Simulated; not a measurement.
A periodic structure is given below.

```
Ti O
1.0
     5.04522    0.00000    0.00000
    -2.52261    4.36929    0.00000
     0.00000    0.00000    9.28858
Ti O
12 4
Direct
  0.33375 0.00445 0.11816
  0.99555 0.32930 0.11816
  0.67070 0.66625 0.11816
  0.99555 0.66625 0.38184
  0.67070 0.00445 0.38184
  0.33375 0.32930 0.38184
  0.66625 0.99555 0.88184
  0.00445 0.67070 0.88184
  0.32930 0.33375 0.88184
  0.00445 0.33375 0.61816
  0.32930 0.99555 0.61816
  0.66625 0.67070 0.61816
  0.66667 0.33333 0.25000
  0.33333 0.66667 0.75000
  0.00000 0.00000 0.25000
  0.00000 0.00000 0.75000
```

**Say what kind of structure these coordinates give.**

Chemical formula Ti$_{3}$O. Space group P-31c (No. 163), lattice primitive hexagonal. Atoms per cell: 16 (12 Ti, 4 O). By contacts within bonding range, the coordination numbers are Ti 14 and O 6.

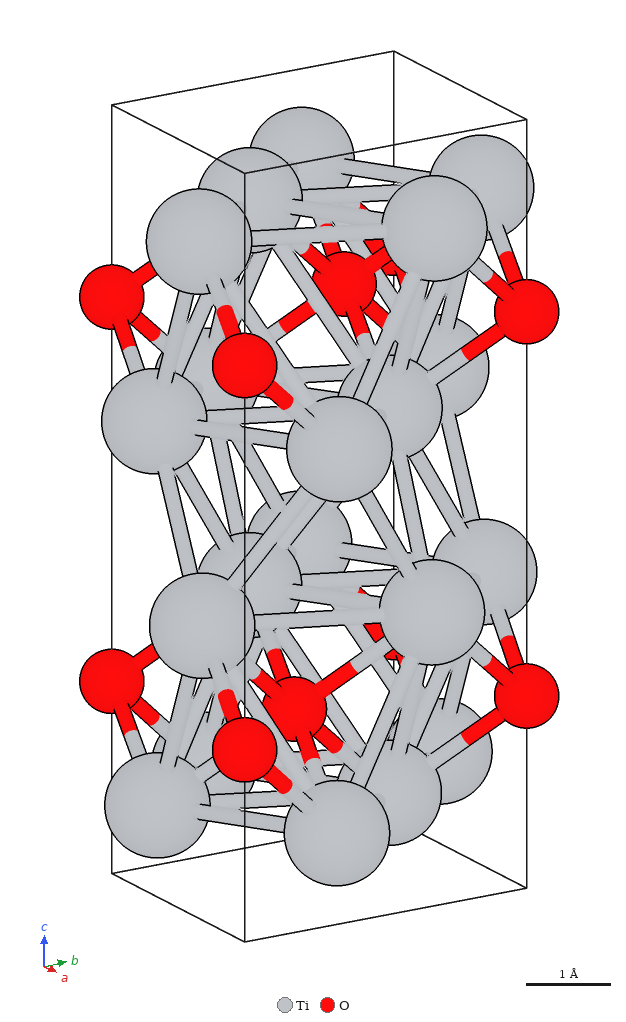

The figure gives a ball-and-stick picture of the atoms, viewed slightly off an axis. The box is the conventional unit cell; atoms on or close to its faces, edges and corners are drawn wherever they repeat.

Starting structure: a structure based on an entry of the Crystallography Open Database. It was relaxed at fixed volume with DFT PBEsol, scalar-relativistic, plane waves, PAW.

At this level of theory the run's own cell isn't at rest (compressed, at 5 GPa), so its distances can differ from those at equilibrium, the more so the softer the solid.

Cost: the PBEsol fixed-volume relaxation behind this (16 atoms in its input) took 2 min of wall time on 4 threads of virtual AMD Turin (Zen 5), with a peak memory of 1.5 GiB. Command: `dft run input.yaml --threads 4 --pin off --max-ram 10240MiB --backend cpu --events-out ev --progress --plain --runs-dir out`. The host was shared with other jobs. The program was a development build.
